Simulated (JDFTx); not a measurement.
# Energy of K₂Se along an even scaling of the cell

System: K₂Se (Fm-3m, 3 atoms in the cell).
Method: Kohn-Sham DFT of a periodic cell, PBE, PseudoDojo-SR-PBE-0.5-standard, no spin polarisation (JDFTx 1.7.0 (patched build)).

The 7 runs differ only in the geometry, by an even scaling of the cell at fixed fractional positions. The structure derives from an entry of the Crystallography Open Database.

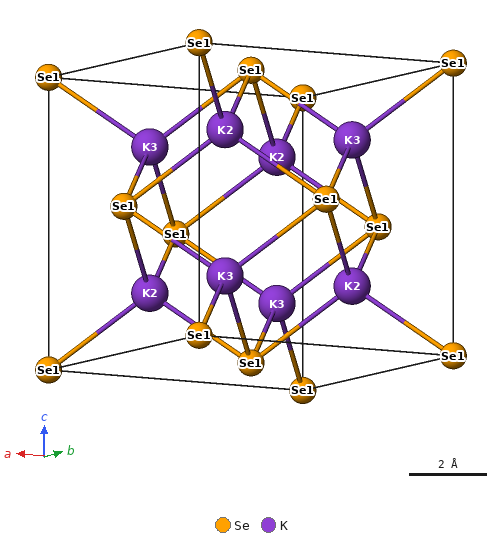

Figure 1. The structure of run 4 (ball-and-stick view of the cell 4 times as large as that of the calculation, set on its symmetry axes, seen at an oblique angle; atoms are numbered from 1 in the order of the input).

### Input of run 4
```
lattice \
    0.0000000000     7.2527688663     7.2527688663 \
    7.2527688663     0.0000000000     7.2527688663 \
    7.2527688663     7.2527688663     0.0000000000
coords-type Lattice
ion Se     0.0000000000     0.0000000000     0.0000000000 1
ion K      0.7500000000     0.7500000000     0.7500000000 1
ion K      0.2500000000     0.2500000000     0.2500000000 1

ion-species pseudo/Se.upf
ion-species pseudo/K.upf
elec-cutoff 43 344
elec-ex-corr gga-PBE
kpoint-folding 6 6 6
elec-smearing Fermi 0.0018374661
elec-n-bands 24
electronic-SCF nIterations 100 energyDiffThreshold 1e-09
electronic-minimize nIterations 30 energyDiffThreshold 1e-7
forces-output-coords Cartesian

dump-name run.$VAR
dump End Ecomponents EigStats BandEigs Kpoints Forces Stress ElecDensity Dtot KEdensity
```

Command:
```bash
jdftx -c 1 -i K2Se.in -o K2Se.out
```

Lattice vectors (Å) and fractional positions of run 4:
```
   0.000000    3.838000    3.838000
   3.838000    0.000000    3.838000
   3.838000    3.838000    0.000000
Se  0.000000  0.000000  0.000000
K   0.750000  0.750000  0.750000
K   0.250000  0.250000  0.250000
```

Run 5 differs from it as follows:
```diff
-    0.0000000000     7.2527688663     7.2527688663 \
-    7.2527688663     0.0000000000     7.2527688663 \
-    7.2527688663     7.2527688663     0.0000000000
+    0.0000000000     7.3008018480     7.3008018480 \
+    7.3008018480     0.0000000000     7.3008018480 \
+    7.3008018480     7.3008018480     0.0000000000
```

### Results, with one run withheld

```tsv
run	volume per atom (Å³)	free energy per atom, from the lowest run given (meV)	pressure (GPa)	gap on the mesh (eV)
1	35.428	16.04	1.71	2.29
2	36.182	9.08	1.25	2.24
3	36.936	4.19	0.83	2.20
4	37.690	1.17	0.46	2.15
5	38.444	?	?	?
6	39.197	0.00	−0.19	2.07
7	39.951	1.53	−0.46	2.03
```

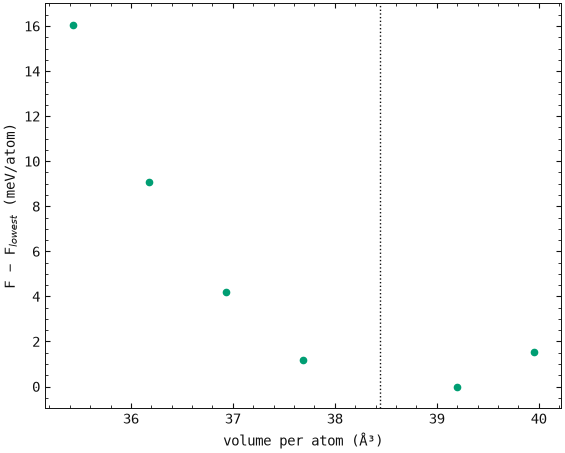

Figure 2. Free energy per atom of the runs given; the dotted line marks run 5.

Estimate the energy of run 5 from the others.

A cubic polynomial in V^(−2/3) (the Birch–Murnaghan form), fitted to the 6 runs given, misses them by under 0.01 meV per atom. With x = V^(−2/3) − 0.08924 Å⁻², it reads F = 1.7283 + 2136.2 x + 5.7155e+05 x² + 1.1909e+06 x³ (meV per atom). At run 5 it gives −0.17 meV per atom, and the run itself gives −0.17. The slope of the fit gives a pressure −dF/dV of 0.12 GPa there, and the run prints 0.12 GPa. The fit has its minimum at 38.728 Å³ per atom, where V d²F/dV² gives 15.9 GPa: the bulk modulus at this level, since symmetry fixes the shape and the positions. The gap on the mesh goes, without turning, from 2.29 eV in run 1 to 2.03 eV in run 7; run 5 has 2.11 eV. These are gaps of this functional on this mesh, which can miss the band edges; they aren't the measured gap.

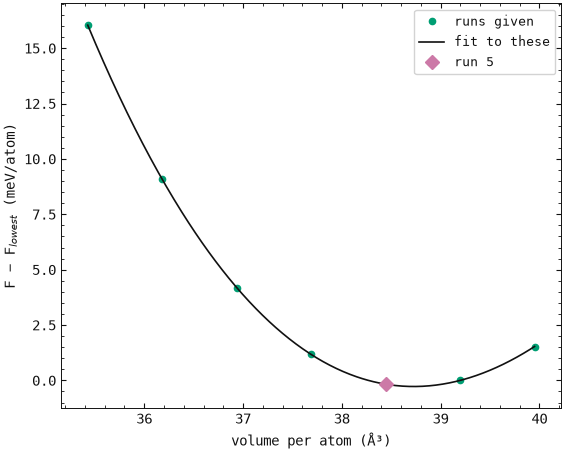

Figure 3. The fit and the withheld run.

### Some lines of the output (run 5)
```
[...]
unit cell volume = 778.29
     Etot =     -168.2797054116637412
        F =     -168.2797054116703350
	HOMO-LUMO gap: +0.077506
	Optical gap  : +0.081878 at state 0 ( [ +0.000000 +0.000000 +0.000000 ] spin 0 )
```

Notes on the run: WARNING: large normalization error in atomic orbital 2s (integral: 0.980832).

Run times: 7 timed runs behind this (PBE equation of state; inputs of 3 atoms) took 7.9 to 10 min of wall time each (median 8.1 min), on one thread of Arm Neoverse N1. The hosts were shared with other jobs.
